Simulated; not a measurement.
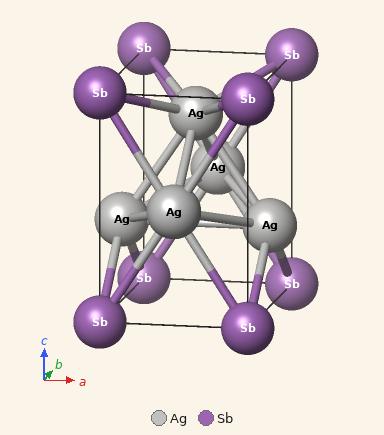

The image is a ball-and-stick drawing of a crystal, viewed slightly off an axis. The conventional unit cell is drawn as a box.

Lattice: a = 3.29 Å, b = 4.76 Å, c = 5.11 Å, α = 90.00°, β = 90.00°, γ = 90.00°.

Determine the stoichiometry.

Ag$_{3}$Sb. The cell holds 3 Ag, 1 Sb, counting shared atoms by their share.

What space-group symmetry does the structure have?

Pmm2 (No. 25), with Ag on 1c, Ag on 1b, Ag on 1d and Sb on 1a.

In how many dimensions do the bonds extend?

The bonds build a three-dimensional framework.

Origin of the cell: a structure as deposited in the Crystallography Open Database. Later steps of the study changed the cell or its atoms. The atoms were relaxed in a fixed cell with the program, DFT PBEsol, scalar-relativistic, plane waves, PAW.

At this level of theory the run's own cell isn't at rest (stretched, at -5 GPa), so its distances can differ from those at equilibrium, the more so the softer the solid.

The PBEsol relaxation behind this (4 atoms in its input) took 2.6 min on one thread of Intel Xeon 6975P-C (Granite Rapids), with a peak memory of 1.1 GiB. The host was shared, and the program was a development build.
